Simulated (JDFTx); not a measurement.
**H: 7 runs along one coordinate**

System: H (I4/mmm, 2 atoms in the cell).
Method: Kohn-Sham DFT of a periodic cell, PBE, PseudoDojo-SR-PBE-0.5-standard, no spin polarisation (JDFTx 1.7.0 (patched build)).

The 7 runs differ only in the geometry, by an even scaling of the cell at fixed fractional positions. The structure derives from a Materials Project entry.

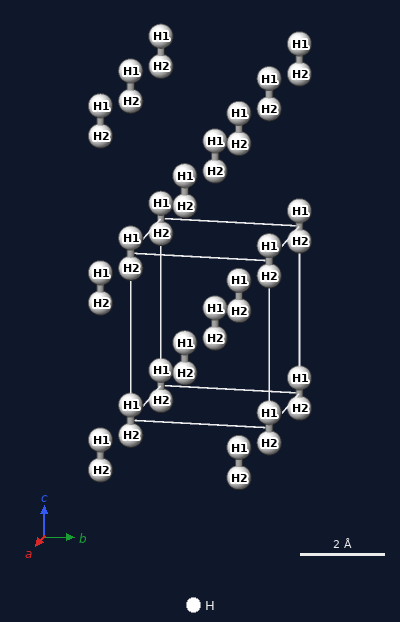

Figure 1. The structure of run 4 (ball-and-stick view of the cell 2 times as large as that of the calculation, set on its symmetry axes, repeated 2 × 1 × 2, seen slightly off an axis; atoms are numbered from 1 in the order of the input).

**Input of run 4**
```
lattice \
   -3.1965368787     3.1965368787     3.1965368787 \
    3.1965368787    -3.1965368787     3.1965368787 \
    3.8899520758     3.8899520758    -3.8899520758
coords-type Lattice
ion H      0.0901377100     0.0901377100     0.0000000000 1
ion H      0.9098622900     0.9098622900     0.0000000000 1

ion-species pseudo/H.upf
elec-cutoff 36 288
elec-ex-corr gga-PBE
kpoint-folding 11 11 11
elec-smearing Fermi 0.0018374661
elec-n-bands 6
electronic-SCF nIterations 100 energyDiffThreshold 1e-09
electronic-minimize nIterations 30 energyDiffThreshold 1e-7
forces-output-coords Cartesian

dump-name run.$VAR
dump End Ecomponents EigStats BandEigs Kpoints Forces Stress
```

Command:
```bash
jdftx -c 1 -i H.in -o H.out
```

Lattice vectors (Å) and fractional positions of run 4:
```
  -1.691534    1.691534    2.058474
   1.691534   -1.691534    2.058474
   1.691534    1.691534   -2.058474
H   0.090138  0.090138  0.000000
H   0.909862  0.909862  0.000000
```

Run 2 differs from it as follows:
```diff
-   -3.1965368787     3.1965368787     3.1965368787 \
-    3.1965368787    -3.1965368787     3.1965368787 \
-    3.8899520758     3.8899520758    -3.8899520758
+   -3.1533351384     3.1533351384     3.1533351384 \
+    3.1533351384    -3.1533351384     3.1533351384 \
+    3.8373787111     3.8373787111    -3.8373787111
```

**Results, with one run withheld**

```csv
run,volume per atom (Å³),"free energy per atom, from the lowest run given (meV)",pressure (GPa),gap on the mesh (eV)
1,11.073,7.13,1.87,9.12
2,11.309,?,?,?
3,11.544,2.70,1.08,9.08
4,11.780,1.31,0.73,9.06
5,12.015,0.42,0.40,9.04
6,12.251,0.00,0.10,9.01
7,12.487,0.01,−0.18,8.99
```

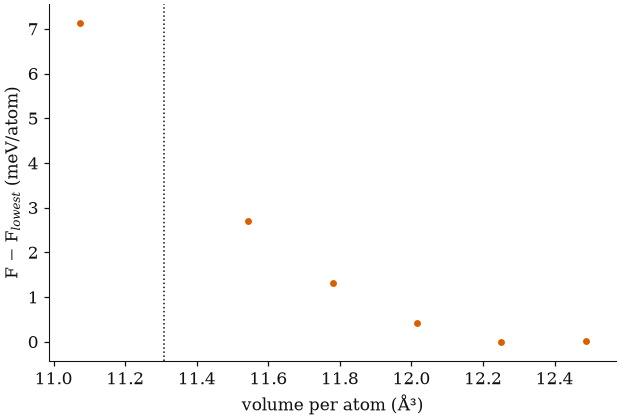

Figure 2. Free energy per atom of the runs given; the dotted line marks run 2.

Fit the runs given and predict run 2.

A cubic polynomial in V^(−2/3) (the Birch–Murnaghan form), fitted to the 6 runs given, misses them by under 0.01 meV per atom. With x = V^(−2/3) − 0.19247 Å⁻², it reads F = 1.0243 + 391.9 x + 35131 x² − 1.2275e+05 x³ (meV per atom). At run 2 it gives 4.62 meV per atom, and the run itself gives 4.62. The slope of the fit gives a pressure −dF/dV of 1.50 GPa there, and the run prints 1.46 GPa. The fit has its minimum at 12.362 Å³ per atom, where V d²F/dV² gives 15 GPa. Cell shape and fractional positions are held, so this is the stiffness under even scaling; the relaxed bulk modulus wasn't computed. The gap on the mesh goes, without turning, from 9.12 eV in run 1 to 8.99 eV in run 7; run 2 has 9.10 eV. These are gaps of this functional on this mesh, which can miss the band edges; they aren't the measured gap.

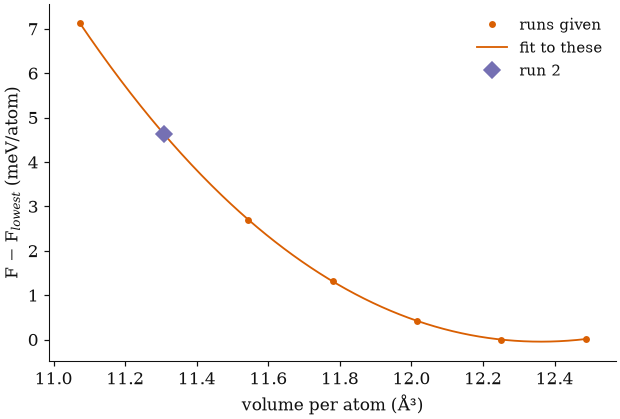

Figure 3. The fit and the withheld run.

**Some lines of the output (run 2)**
```
[...]
unit cell volume = 152.628
     Etot =       -1.1666246027685123
	HOMO-LUMO gap: +0.334429
	Optical gap  : +0.365019 at state 31 ( [ +0.000000 +0.454545 +0.090909 ] spin 0 )
```

Cost: 7 timed runs behind this (PBE equation of state; inputs of 2 atoms) took 23 to 40 s of wall time each (median 38 s), on one thread of Arm Neoverse V2. The hosts were shared with other jobs.
